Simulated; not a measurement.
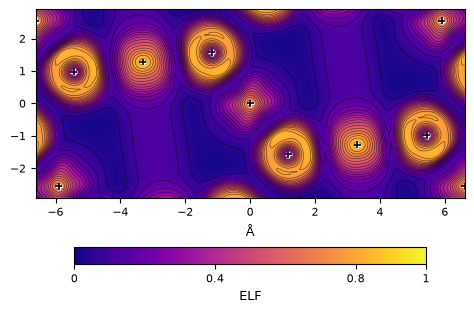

The electron localisation function on a plane through atoms (crosses mark nuclei in the plane).

These are results of an electronic-structure code, DFT, PAW plane waves, PBE+U, not measurements.

Candidates:
A. NiAgO₂, a = 12.52 Å, b = 12.52 Å, c = 12.52 Å, α = 13.65°, β = 13.65°, γ = 13.65°. Space group R-3m; not relaxed (largest force 0.5 eV/Å); Hubbard U of 1.14 eV on Ni d only; site moments Ni: +0.8 μB and −0.8 μB in one cell of 8 atoms (antiferromagnetic in this solution, which needn't be the ground state, with nearest magnetic neighbours parallel and the sign changing further off); spin-polarised.
B. BaTiO₃, a = 5.66 Å, b = 5.68 Å, c = 5.66 Å, α = 59.87°, β = 60.12°, γ = 59.87°. Space group Amm2; computed pressure about 3 GPa in this cell; Hubbard U of 2.21 eV on Ti d only; the program warned that no starting moments were given; spin-polarised, but the moments vanished.

Question: Which system is this?

Answer: Candidate A: NiAgO₂ on the (011̄) plane of the calculation cell, which holds Ni, Ag and O. Ni–O (1.96 Å): the ELF peaks at about 0.85 in the valence shell of O, 0.6 Å from its nucleus, and is about 0.20 at the midpoint (no shared electron pair shows on this line). Ag–O (2.15 Å): the ELF peaks at about 0.85 in the valence shell of O, 0.6 Å from its nucleus, and drops to about 0.15 between the two atoms; no shared electron pair shows on this line.

Of two timed runs behind this (inputs of 8 to 10 atoms), the shorter needed 40 s of wall time and the longer 3.4 min, on 1 to 2 threads (processor not recorded). The program was a development build.
